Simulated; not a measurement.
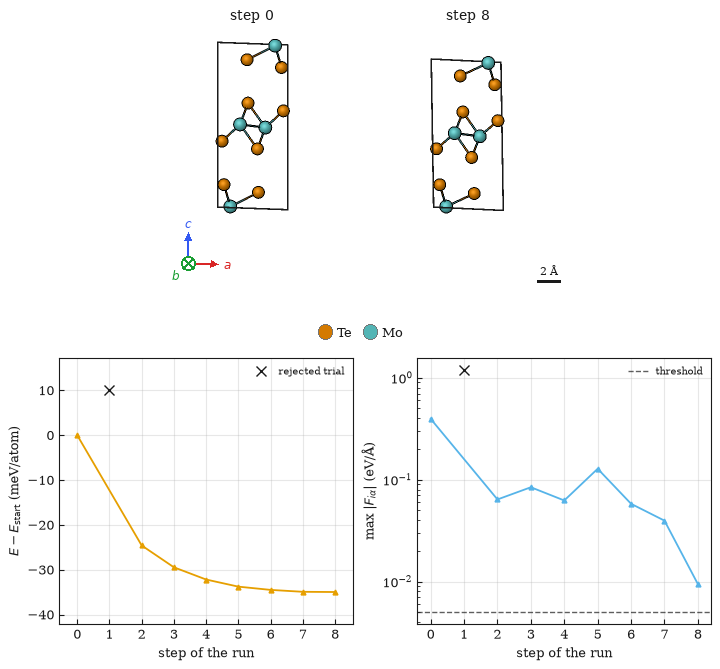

First and last geometry of a relaxation of crystalline Te2Mo (set up in Pm), with the history of the run. Style: ball-and-stick. Shown: the cell of the calculation, along the b axis.

Theory: DFT LDA, scalar-relativistic, plane waves, PAW. Set-up: plane-wave cutoff 420 eV; k-point mesh 6 × 10 × 4; occupations gaussian; smearing width 0.1 eV; no spin polarisation; cell and atoms relaxed; force threshold 0.005 eV/Å; at most 80 steps.

Read the history and describe the run.

Answer. The run was cut off at its time limit before the relaxation converged, so the last structure is only a point on the way. Over 7 accepted moves (8 points after the start) the energy falls by 35.0 meV per atom. The largest force component goes from 0.4 to 0.0094 eV/Å. Pressure: −4.56 GPa at the start and −0.01 GPa at the end. The line search rejected the trial step at point 1 of the run, counted from 0. The largest moves relative to the cell, 0.20 Å, are those of Te atoms. Largest moves by element: Te 0.20 Å, Mo 0.02 Å. The drawn cell changes as follows: a 6.346 → 6.295 Å (−0.8 %), b 3.494 → 3.439 Å (−1.6 %), c 14.866 → 13.364 Å (−10.1 %), β 92.1° → 93.7°; the volume changes by −12.4 %. Near-neighbour distances that change, for instance: Mo–Te 2.821 → 2.762 Å, Mo–Te 2.835 → 2.781 Å, Mo–Te 2.710 → 2.677 Å, Mo–Mo 2.890 → 2.860 Å. Within 0.06 Å the space group is P2_1/m at the start and P2_1/m at the end; at a tighter tolerance it can be lower.

Limits of the set-up: without a dispersion correction the spacing of layers or molecules that only dispersion holds together is unreliable.
